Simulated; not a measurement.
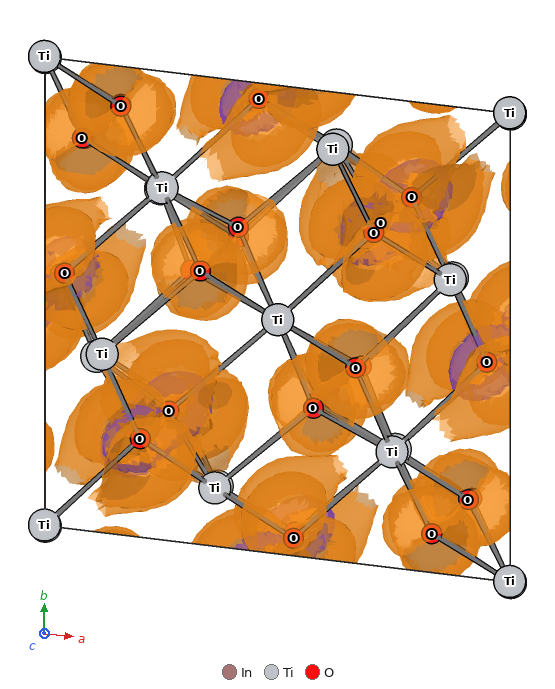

Figure 1: In on a titanium site in TiO2 (48-site supercell, charge −1 at the neutral defect's positions). Change of density from the neutral defect, for each electron added, positive where density is gained: orange surfaces at +0.003 and purple ones at −0.003 1/Å³, in the supercell (defect at the centre) seen along the c axis (the regions close to the nuclei are left out). Cores are masked to 0.9 Å (In), 1.0 Å (Ti) and 0.6 Å (O).

Host space group C2/c; k mesh 2×2×1, Gaussian smearing of 0.05 eV; spin-polarised; the charge is compensated by a uniform background, with no correction for the cell's size. The host cell comes from a database of computed structures, not from a measurement. Periodic copies of the defect are only 7.7 Å apart, so its states may overlap. The defect started at one place with small seeded moments; other sites and spin states weren't tried.

Method: DFT PBE, scalar-relativistic, plane waves, PAW.

Core electrons are frozen (PAW), so the fields are smoothed inside the atomic spheres.

### Where does the charge come from or go?

The map is the change of the whole density, so it holds the host's screening as well as the carrier: about 10 % of it stands above the even share that like atoms far from the site hold, and about 20 % lies on the seven atoms within 2.2 Å of the site, out of 48.
Shares are sums over atomic cells sized by the Bader volumes.
Neither charge state keeps a moment in this calculation; in the one with an odd electron count both spins share partly filled bands, which isn't shown to be the ground state.
The neutral cell has no gap at its Fermi level: its highest electrons sit in a partly filled band, so moments needn't be whole; PBE's narrow gaps, its spreading of carriers and the small cell can add to this.

Cost: 4 timed runs behind this (inputs of 48 atoms) needed 11 s to 8.7 min of wall time each, on 4 threads of Arm Neoverse N1. Launch command: `dft run input.yaml --threads 4 --pin off --max-ram 10240MiB --backend cpu --events-out ev --progress --plain --runs-dir out`. The machines were shared, so the times are rough. The program was a development build.
